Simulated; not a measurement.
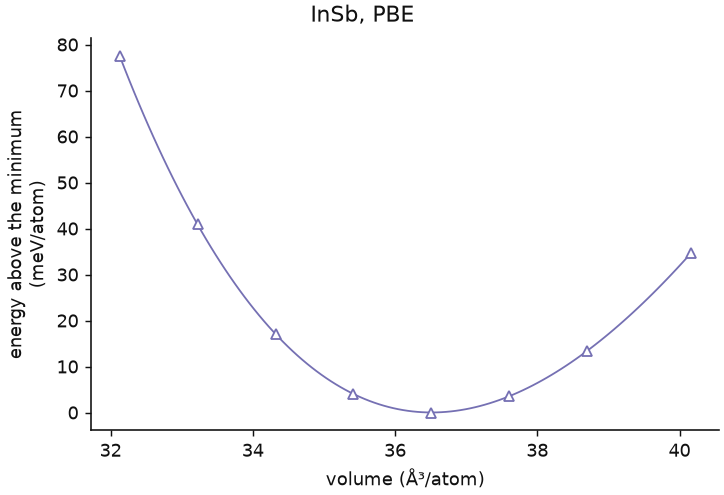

The picture above shows the energy above the minimum against volume for InSb, space group F-43m (No. 216).

Structure:
```
In Sb
1.0
     0.00000    3.31742    3.31742
     3.31742    0.00000    3.31742
     3.31742    3.31742    0.00000
In Sb
1 1
Direct
  0.00000 0.00000 0.00000
  0.25000 0.25000 0.25000
```

Method: third-order Birch-Murnaghan fit to density functional energies at scaled volumes of the given relaxed cell, shape and atoms relaxed at each volume (as far as symmetry leaves them free); energies count from the fitted minimum; plane waves with PAW datasets, Γ-centred k mesh. Level: PBE, no spin polarisation.

wave cutoff 420 eV; k mesh 12×12×12; occupations Gaussian; smearing width 0.1 eV.

From this curve and the settings, what does the calculation give for the pressure and gap on the k mesh at the same points?

The pressure falls from 6.40 GPa at volume 32.128 Å³/atom to −2.77 GPa at 40.160 Å³/atom, and changes sign near 36.5 Å³/atom. The gap on the k mesh is closed at 7 of the 8 points and is largest, 0.136 eV, at 32.128 Å³/atom.

```csv
volume (Å³/atom),pressure (GPa),gap on the k mesh (eV)
32.128,6.40,0.136
33.223,4.36,0.000
34.319,2.65,0.000
35.414,1.21,0.000
36.509,0.00,0.000
37.605,-1.01,0.000
38.700,-1.85,0.000
40.160,-2.77,0.000
```

Caveats: a crossing between the sampled k points may be missed; the gap is small or closes, and spin-orbit coupling could change it.

Wall times with 2 atoms in the input, where recorded: PBE single point (7 runs), 7.8 to 11 s each; PBE cell relaxation, 53 s. They ran on one thread of Arm Neoverse V1. Launch command: `dft run input.yaml --threads 1 --pin off --max-ram 2560MiB --backend cpu --events-out ev --progress --plain --runs-dir out`. This isn't a like-for-like benchmark. The hosts were shared with other jobs. The program was a development build.
